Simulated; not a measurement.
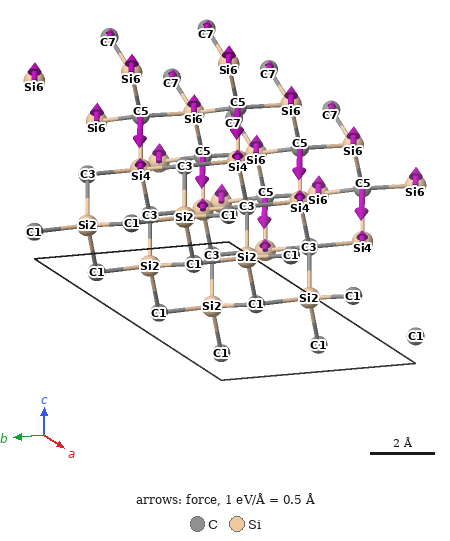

Starting geometry of a slab of composition Si3C4 (cut from the F-43m phase) with the computed forces as purple arrows. Style: ball-and-stick. Shown: the 3 × 2 repeat of the cell, outlined in the plane, without the vacuum, from a free direction.

Case: C put at a bridge C-C site. The slab is the (1 1 1) face of SiC with C on it. 3 atoms are held fixed.

Theory: DFT PBEsol, scalar-relativistic, plane waves, PAW. Settings: plane-wave cutoff 420 eV; k-point mesh 9 × 9 × 1; occupations gaussian; smearing width 0.05 eV; collinear spin; dipole correction; atoms relaxed in a fixed cell; force threshold 0.03 eV/Å; at most 70 steps.

Q: Is this structure relaxed? If not, where do the atoms go?

A: It isn't relaxed: the largest force vector, on C5, is 2.37 eV/Å. The final displacements have little in common with the starting forces (cosine between the two patterns 0.20). Over 7 accepted moves (9 points after the start) the energy falls by 0.352 eV per cell of the calculation. The largest force component left free by the constraints goes from 2.4 to 0.014 eV/Å. The line search rejected the trial step at point 8 of the run, counted from 0. 1 step only repeated the SCF at the same geometry. The forces were under the threshold at step 6 (counted from 0), but the run went on from there. The largest move is that of C7, 0.95 Å at 69° to the normal (+c side). By element the largest moves are C 0.95 Å, Si 0.08 Å. The cell doesn't change. Among the contacts that change: Si4–C5 1.973 → 1.888 Å, C5–Si6 1.850 → 1.888 Å, Si6–C7 1.883 → 1.910 Å, C3–Si4 1.870 → 1.883 Å. Bond angles that change, for instance: C5–Si6–C7 134.1° → 109.7°, C5–Si6–C7 90.9° → 109.6°, Si4–C5–Si6 105.9° → 109.6°.

Limits of the set-up: the periodic images lie only 3.1 Å apart, so the values are limited by the cell's size.

Time and hardware: the PBEsol relaxation behind this (7 atoms in its input) took 5.4 min on one thread of Intel Xeon 6975P-C (Granite Rapids), with a peak memory of 0.59 GiB. Command: `dft run input.yaml --threads 1 --pin off --max-ram 2560MiB --backend cpu --events-out ev --progress --plain --runs-dir out`. The host was shared, and the program was a development build.
